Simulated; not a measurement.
## Run report: SiC$_{12}$, geometry relaxation (part 2 of 2)

SiC$_{12}$ (slab, 13 atoms in the cell); DFT, PBE, plane waves, PAW, PAW set soft_1, no spin polarisation; cutoff 420 eV, 6×3×1 k-mesh, Gaussian smearing of 0.1 eV. The structure derives from a Materials Project entry. Some settings of this run were made unusual or wrong on purpose. The input holds or restrains some coordinates.

Geometry of the input (Å; fractional positions):
```
3.4529  0.0000  0.0000
-0.8632  6.1501  0.0000
0.0000  0.0000  14.2035
C  0.0197  0.0788  0.1971
C  0.5197  0.0788  0.1971
C  0.2746  0.0985  0.2312
C  0.7746  0.0985  0.2312
C  0.2845  0.1379  0.2992
C  0.7845  0.1379  0.2992
C  0.0393  0.1572  0.3324
C  0.5393  0.1572  0.3324
C  0.0497  0.1987  0.4035
C  0.5497  0.1987  0.4035
C  0.3041  0.2163  0.4332
C  0.8041  0.2163  0.4332
Si 0.3041  0.4663  0.3823
```

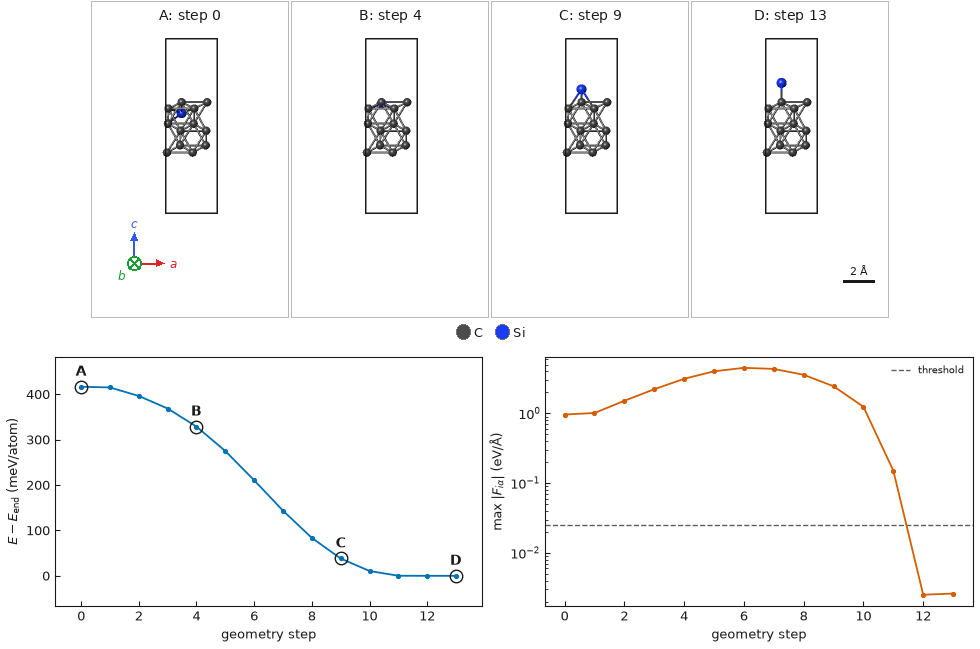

**Figure 1.** Frames of the restrained relaxation (ball-and-stick view of the cell of the calculation, with the vacuum cut short, along the b axis) above the curves, on which the letters mark them (the first geometry is step 0 here and step 1 in the log).

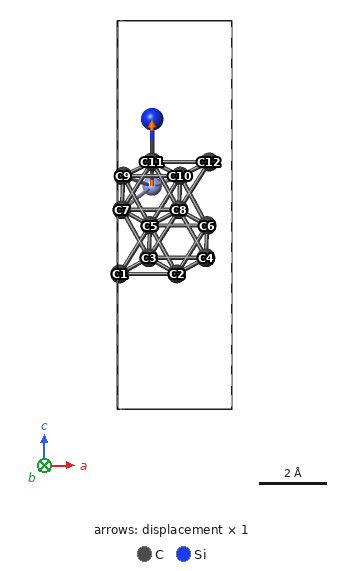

**Figure 2.** Start (faint) and end (solid) with the displacements as orange arrows, at true length (ball-and-stick view of the cell of the calculation, with the vacuum cut short, along the b axis). The energy falls by 417 meV per atom in 13 geometry steps. Largest force component left free by the constraints: 0.96 eV/Å at the start, 0.0026 eV/Å at the end. The atom that moves furthest is Si13 (2.01 Å). C stays in place. The cell stays as it was. Among the contacts that change: C7–Si13 2.130 → 3.377 Å, C9–Si13 1.794 → 2.456 Å, C10–Si13 1.991 → 2.604 Å, C11–Si13 1.713 → 2.014 Å. Near contacts open: C10–Si13 (1.99 → 2.60 Å), C7–Si13 (2.13 → 3.38 Å), C9–Si13 (1.79 → 2.46 Å). (Atoms are counted from 1 in the order of the input.)

```
SCF converged after 4 iterations
Free energy (F): -3482.023861 eV
Harris-Foulkes:  -3482.023861 eV  (|F-HF|=1.60e-8)
Internal energy: -3481.967352 eV  (E = F + TS)
E sigma→0 (E₀):  -3481.995607 eV
Entropy (-TS):   -0.056509 eV (-4.347 meV/atom)
Fermi energy:    0.291581 eV
Dipole field:    D = 0.017949 V/Å  (p = 0.029919 e·Å, saw-weighted, corrected)
Work function:   Φ+ = 4.3374 eV   Φ− = 4.5928 eV
Levels:          The Fermi level and band energies are counted from a zero that moves with the ramp; work functions are not
Vacuum region:   at the solve's end the planar-averaged density reaches 9.71e-5 e/Å³ inside the ramp window [0.7688, 0.9497] (bound 1e-5 e/Å³)
--- Per-component energies (eV) ---
  E_band       = -601.811598
  E_kinetic    = 1501.016685
  E_local      = -18729.347948  (includes V_loc(G=0)·N_el)
  E_nonlocal   = 482.790902
  E_hartree    = 8575.647930
  E_xc         = -689.249423
  E_vxc        = -828.964592  (∫ρ·V_xc dr)
  E_paw        = -1784.138724  (= ΣΔE_a)
  E_vpaw       = -178.974846  (= ΣTr[D̂ρ^β])
  E_aug_tail   = 0.000566  (compensation charges beyond the density's cutoff)
  E_efield     = 0.000269  (sawtooth field / dipole correction)
  E_vefield    = 0.360794  (∫n·V_field dr)
  E_ewald      = 7161.312390
  E_smearing   = -0.056509  (= −TS)
  E_closure    = 0.000000  (closes the sum)
  Σ components = -3482.023861   (vs F -3482.023861, Δ=0.00e0)
--- Forces (eV/Å), atoms counted from 1 ---
  atom   1  C      0.39104464   -13.55624854   -53.80268738
  atom   2  C     -0.43667919   -13.43500092   -53.79689802
  atom   3  C      0.04436626    -2.98071498   -11.97890485
  atom   4  C     -0.00542192    -3.23982500   -12.76902805
  atom   5  C      0.01219269     0.92413834     3.71517234
  atom   6  C     -0.02771142     0.77773362     2.53968540
  atom   7  C     -0.89410849     2.10939839     9.97061677
  atom   8  C      0.89420757     2.10384213    10.03630318
  atom   9  C     -2.10808577    -2.92134400    -5.25665755
  atom  10  C      2.09336040    -2.67008596    -3.65075771
  atom  11  C     -0.11634710    19.10585335    61.35442211
  atom  12  C      0.18999406    14.78423475    53.63538657
  atom  13  Si    -0.03680402    -1.00136450     0.00260686
  max |Σ_I F_I| component: 7.40e-4 eV/Å
--- Band table (eV; the first three rows and the last of 10) ---
  k-point 0: bands = ["-28.0698", "-25.5651", "-22.6470", "-22.5295", "-18.7132", "-17.4363", "-17.1442", "-16.4860", "-16.2099", "-13.7675", "-13.4440", "-12.5879", "-10.7292", "-10.4876", "-9.1017", "-7.9790", "-7.7823", "-5.8179", "-5.3958", "-5.2132", "-5.1947", "-1.6688", "-1.5517", "-0.8388", "-0.2119", "0.1017", "0.2186", "0.8785", "0.9019", "1.8809", "3.3527", "3.8128", "3.9809", "4.4634", "4.9531", "4.9851", "5.1797", "5.6765", "6.1670"]
  k-point 1: bands = ["-28.0697", "-25.5651", "-22.6470", "-22.5295", "-18.7131", "-17.4363", "-17.1443", "-16.4862", "-16.2120", "-13.7675", "-13.4439", "-12.5902", "-10.7292", "-10.4877", "-9.0979", "-7.9791", "-7.7866", "-5.8005", "-5.3956", "-5.2133", "-5.1948", "-1.6691", "-1.5773", "-0.8185", "-0.1876", "0.1015", "0.2722", "0.9011", "0.9237", "2.2298", "3.5137", "3.7380", "3.8942", "4.4417", "4.7559", "4.9817", "5.1781", "5.3286", "5.7502"]
  k-point 2: bands = ["-27.8831", "-25.3913", "-23.8364", "-22.2982", "-18.5833", "-17.3318", "-16.5904", "-16.3698", "-15.8854", "-13.9366", "-13.0349", "-12.2601", "-10.4964", "-9.8816", "-9.1394", "-8.5568", "-8.2421", "-7.4881", "-5.9031", "-5.5203", "-5.0389", "-2.8361", "-1.1893", "-0.6833", "-0.0371", "0.3021", "0.3872", "0.6874", "0.8214", "2.1733", "3.3322", "3.6659", "4.3403", "4.6010", "4.8025", "5.2338", "5.9160", "6.4600", "7.2123"]
  k-point 9: bands = ["-26.4588", "-26.3969", "-24.0963", "-24.0421", "-17.6781", "-17.5378", "-16.0143", "-15.8629", "-13.3054", "-13.2346", "-11.7753", "-11.7725", "-10.7798", "-10.7434", "-9.7704", "-9.5772", "-8.2654", "-8.1228", "-7.0524", "-7.0454", "-5.5160", "-4.6874", "-4.2143", "-1.5757", "-0.4427", "0.2122", "0.2282", "1.3946", "1.8863", "4.4803", "4.8746", "5.1841", "5.4080", "5.9957", "6.1601", "6.6566", "6.9263", "7.3151", "7.6868"]
--- Relaxed structure (14 steps of the walk, 14 accepted, 0 SCFs on fresh bases) ---
  F+E_penalty+E_count = -3482.02386121 eV   max|allowed force component| = 2.607e-3 eV/Å
  atoms:
    - { symbol: C, position: [0.019700504500000004, 0.0788020181, 0.19713450870000002] }
    - { symbol: C, position: [0.5197005045, 0.0788020181, 0.19713450870000002] }
    - { symbol: C, position: [0.2746256306, 0.09850252259999999, 0.23117041710000003] }
    - { symbol: C, position: [0.7746256306000001, 0.09850252259999999, 0.23117041710000003] }
    - { symbol: C, position: [0.28447588290000003, 0.1379035317, 0.29924223390000004] }
    - { symbol: C, position: [0.7844758829000001, 0.1379035317, 0.29924223390000004] }
    - { symbol: C, position: [0.03929669739999999, 0.1571967136, 0.33240235170000004] }
    - { symbol: C, position: [0.5392966974000001, 0.1571967136, 0.33240235170000004] }
    - { symbol: C, position: [0.0496769426, 0.1987212268, 0.40353973940000004] }
    - { symbol: C, position: [0.5496769426, 0.1987212268, 0.40353973940000004] }
    - { symbol: C, position: [0.3040736089, 0.2163107297, 0.43323828750000004] }
    - { symbol: C, position: [0.8040736089000001, 0.2163107297, 0.43323828750000004] }
    - { symbol: Si, position: [0.3040736089, 0.4663107297, 0.5235581087556925] }
```

### Trajectory as extended XYZ (Å, eV, eV/Å), 8 of the 14 frames kept, from step=1 to step=14
```
13
Lattice="3.4529 0.0000 0.0000 -0.8632 6.1501 0.0000 0.0000 0.0000 14.2035" Properties=species:S:1:pos:R:3:forces:R:3 step=1 energy=-3476.60926
C     0.0000    0.4846    2.8000    0.1165 -13.1727 -52.5960
C     1.7264    0.4846    2.8000    0.0753 -13.3293 -52.6275
C     0.8632    0.6058    3.2834   -0.0049  -3.5203 -13.3946
C     2.5897    0.6058    3.2834   -0.1837  -2.9816 -13.7468
C     0.8632    0.8481    4.2503    0.3377   1.0900   3.9229
C     2.5897    0.8481    4.2503   -0.1273   0.2878   4.1150
C     0.0000    0.9668    4.7213   -1.9733   0.1647   7.8346
C     1.7264    0.9668    4.7213    1.7653   0.2496   8.2349
C     0.0000    1.2222    5.7317   -2.9910  -6.2370  -3.9148
C     1.7264    1.2222    5.7317    3.1977  -4.5838  -2.7591
C     0.8632    1.3303    6.1535    0.4891  17.4800  59.9799
C     2.5896    1.3303    6.1535   -0.4921  14.0865  53.9834
Si    0.6474    2.8679    5.4299   -0.2093  10.4757   0.9604
13
Lattice="3.4529 0.0000 0.0000 -0.8632 6.1501 0.0000 0.0000 0.0000 14.2035" Properties=species:S:1:pos:R:3:forces:R:3 step=3 energy=-3476.87300
C     0.0000    0.4846    2.8000    0.0854 -13.2672 -52.6826
C     1.7264    0.4846    2.8000    0.1678 -13.4381 -52.7252
C     0.8632    0.6058    3.2834   -0.0792  -3.3709 -13.4566
C     2.5897    0.6058    3.2834   -0.1739  -2.7925 -13.5208
C     0.8632    0.8481    4.2503    0.2541   1.3002   4.0741
C     2.5897    0.8481    4.2503    0.0479   0.4569   3.8311
C     0.0000    0.9668    4.7213   -1.7974   0.1065   8.0674
C     1.7264    0.9668    4.7213    1.4904   0.2836   8.5573
C     0.0000    1.2222    5.7317   -2.8526  -6.7576  -4.6721
C     1.7264    1.2222    5.7317    2.9796  -4.8880  -3.7135
C     0.8632    1.3303    6.1535    0.9299  15.6244  60.2930
C     2.5896    1.3303    6.1535   -0.4962  14.7302  54.4308
Si    0.6474    2.8679    5.6453   -0.5557  12.0468   1.5122
13
Lattice="3.4529 0.0000 0.0000 -0.8632 6.1501 0.0000 0.0000 0.0000 14.2035" Properties=species:S:1:pos:R:3:forces:R:3 step=5 energy=-3477.75116
C     0.0000    0.4846    2.8000    0.1319 -13.4463 -53.0569
C     1.7264    0.4846    2.8000    0.1030 -13.5436 -53.1335
C     0.8632    0.6058    3.2834   -0.1233  -3.1917 -13.1379
C     2.5897    0.6058    3.2834   -0.1148  -2.6762 -12.9941
C     0.8632    0.8481    4.2503    0.0761   1.4726   4.0072
C     2.5897    0.8481    4.2503    0.1953   0.6292   3.2200
C     0.0000    0.9668    4.7213   -1.3527   0.5449   8.7854
C     1.7264    0.9668    4.7213    1.0948   0.7370   9.3883
C     0.0000    1.2222    5.7317   -2.4431  -6.2759  -5.7730
C     1.7264    1.2222    5.7317    2.6336  -5.0741  -4.8021
C     0.8632    1.3303    6.1535    1.7137  11.8361  59.4132
C     2.5896    1.3303    6.1535   -0.4190  15.6062  54.9579
Si    0.6474    2.8679    6.0353   -1.4954  13.4000   3.1260
13
Lattice="3.4529 0.0000 0.0000 -0.8632 6.1501 0.0000 0.0000 0.0000 14.2035" Properties=species:S:1:pos:R:3:forces:R:3 step=7 energy=-3479.28702
C     0.0000    0.4846    2.8000    0.1832 -13.5936 -53.5408
C     1.7264    0.4846    2.8000   -0.0417 -13.5501 -53.6330
C     0.8632    0.6058    3.2834   -0.0850  -3.0433 -12.5453
C     2.5897    0.6058    3.2834   -0.0600  -2.8015 -12.5224
C     0.8632    0.8481    4.2503   -0.0015   1.2637   3.7102
C     2.5897    0.8481    4.2503    0.1770   0.7137   2.7457
C     0.0000    0.9668    4.7213   -1.0210   1.3606   9.4687
C     1.7264    0.9668    4.7213    0.8910   1.4001  10.0133
C     0.0000    1.2222    5.7317   -2.2237  -4.9514  -6.1355
C     1.7264    1.2222    5.7317    2.5450  -4.7996  -5.0747
C     0.8632    1.3303    6.1535    1.7930  12.0248  58.0527
C     2.5896    1.3303    6.1535   -0.3228  15.7514  54.9628
Si    0.6474    2.8679    6.4253   -1.8333  10.2131   4.4889
13
Lattice="3.4529 0.0000 0.0000 -0.8632 6.1501 0.0000 0.0000 0.0000 14.2035" Properties=species:S:1:pos:R:3:forces:R:3 step=8 energy=-3480.15834
C     0.0000    0.4846    2.8000    0.2065 -13.6309 -53.7406
C     1.7264    0.4846    2.8000   -0.1069 -13.5344 -53.8238
C     0.8632    0.6058    3.2834   -0.0576  -3.0081 -12.2805
C     2.5897    0.6058    3.2834   -0.0442  -2.8952 -12.3988
C     0.8632    0.8481    4.2503    0.0044   1.1209   3.5989
C     2.5897    0.8481    4.2503    0.1409   0.7396   2.6246
C     0.0000    0.9668    4.7213   -0.9403   1.7153   9.7007
C     1.7264    0.9668    4.7213    0.8430   1.6732  10.1577
C     0.0000    1.2222    5.7317   -2.2195  -4.3904  -6.1163
C     1.7264    1.2222    5.7317    2.5417  -4.4969  -4.9820
C     0.8632    1.3303    6.1535    1.4935  13.7353  58.0942
C     2.5896    1.3303    6.1535   -0.2671  15.6225  54.8266
Si    0.6474    2.8679    6.6203   -1.5943   7.3392   4.3348
13
Lattice="3.4529 0.0000 0.0000 -0.8632 6.1501 0.0000 0.0000 0.0000 14.2035" Properties=species:S:1:pos:R:3:forces:R:3 step=10 energy=-3481.52735
C     0.0000    0.4846    2.8000    0.2686 -13.6206 -53.9115
C     1.7264    0.4846    2.8000   -0.2500 -13.4729 -53.9630
C     0.8632    0.6058    3.2834   -0.0018  -3.0079 -11.9903
C     2.5897    0.6058    3.2834   -0.0186  -3.0956 -12.4481
C     0.8632    0.8481    4.2503    0.0234   0.9354   3.5655
C     2.5897    0.8481    4.2503    0.0486   0.7768   2.5551
C     0.0000    0.9668    4.7213   -0.8861   2.0966   9.9289
C     1.7264    0.9668    4.7213    0.8354   2.0006  10.1756
C     0.0000    1.2222    5.7317   -2.2564  -3.6175  -5.9077
C     1.7264    1.2222    5.7317    2.4280  -3.6668  -4.5031
C     0.8632    1.3303    6.1535    0.6267  17.4351  59.6768
C     2.5896    1.3303    6.1535   -0.0739  15.2286  54.3707
Si    0.6474    2.8679    7.0103   -0.7438   2.0031   2.4434
13
Lattice="3.4529 0.0000 0.0000 -0.8632 6.1501 0.0000 0.0000 0.0000 14.2035" Properties=species:S:1:pos:R:3:forces:R:3 step=12 energy=-3482.02148
C     0.0000    0.4846    2.8000    0.3845 -13.5612 -53.8179
C     1.7264    0.4846    2.8000   -0.4276 -13.4351 -53.8146
C     0.8632    0.6058    3.2834    0.0415  -2.9848 -11.9754
C     2.5897    0.6058    3.2834   -0.0047  -3.2356 -12.7530
C     0.8632    0.8481    4.2503    0.0134   0.9209   3.7016
C     2.5897    0.8481    4.2503   -0.0240   0.7802   2.5439
C     0.0000    0.9668    4.7213   -0.8895   2.1145   9.9711
C     1.7264    0.9668    4.7213    0.8866   2.1009  10.0473
C     0.0000    1.2222    5.7317   -2.1404  -2.9740  -5.3223
C     1.7264    1.2222    5.7317    2.1351  -2.7400  -3.7213
C     0.8632    1.3303    6.1535   -0.0770  19.0786  61.2817
C     2.5896    1.3303    6.1535    0.1736  14.8183  53.7033
Si    0.6474    2.8679    7.4053   -0.0716  -0.8800   0.1510
13
Lattice="3.4529 0.0000 0.0000 -0.8632 6.1501 0.0000 0.0000 0.0000 14.2035" Properties=species:S:1:pos:R:3:forces:R:3 step=14 energy=-3482.02386
C     0.0000    0.4846    2.8000    0.3910 -13.5562 -53.8027
C     1.7264    0.4846    2.8000   -0.4367 -13.4350 -53.7969
C     0.8632    0.6058    3.2834    0.0444  -2.9807 -11.9789
C     2.5897    0.6058    3.2834   -0.0054  -3.2398 -12.7690
C     0.8632    0.8481    4.2503    0.0122   0.9241   3.7152
C     2.5897    0.8481    4.2503   -0.0277   0.7777   2.5397
C     0.0000    0.9668    4.7213   -0.8941   2.1094   9.9706
C     1.7264    0.9668    4.7213    0.8942   2.1038  10.0363
C     0.0000    1.2222    5.7317   -2.1081  -2.9213  -5.2567
C     1.7264    1.2222    5.7317    2.0934  -2.6701  -3.6508
C     0.8632    1.3303    6.1535   -0.1163  19.1059  61.3544
C     2.5896    1.3303    6.1535    0.1900  14.7842  53.6354
Si    0.6474    2.8679    7.4364   -0.0368  -1.0014   0.0026
```

### What the run reported

- outcome: converged under the restraints of the input
- electrons treated: 52
- free energy: −3482.0239 eV
- Fermi energy: 0.292 eV
- gap on the k-point mesh: none (metallic)
- final volume: 301.62 Å³
- largest force (length of the vector) at the end, held atoms and coordinates included: 64.261 eV/Å
- hardware: 4 threads of Arm Neoverse V2, 24 GiB of memory available, shared host
- wall time: 43 s (CPU time 2.7 min)
- peak memory: 0.58 GiB

### Diagnosis

A setting was made wrong on purpose: a lattice far too small (`crystal.lattice`). The atoms are squeezed together and the pressure is enormous. The run converged all the same; its numbers are those of the faulty input and shouldn't be used. Notes on the run: the density in the vacuum is higher than it should be, so vacuum levels may be off.
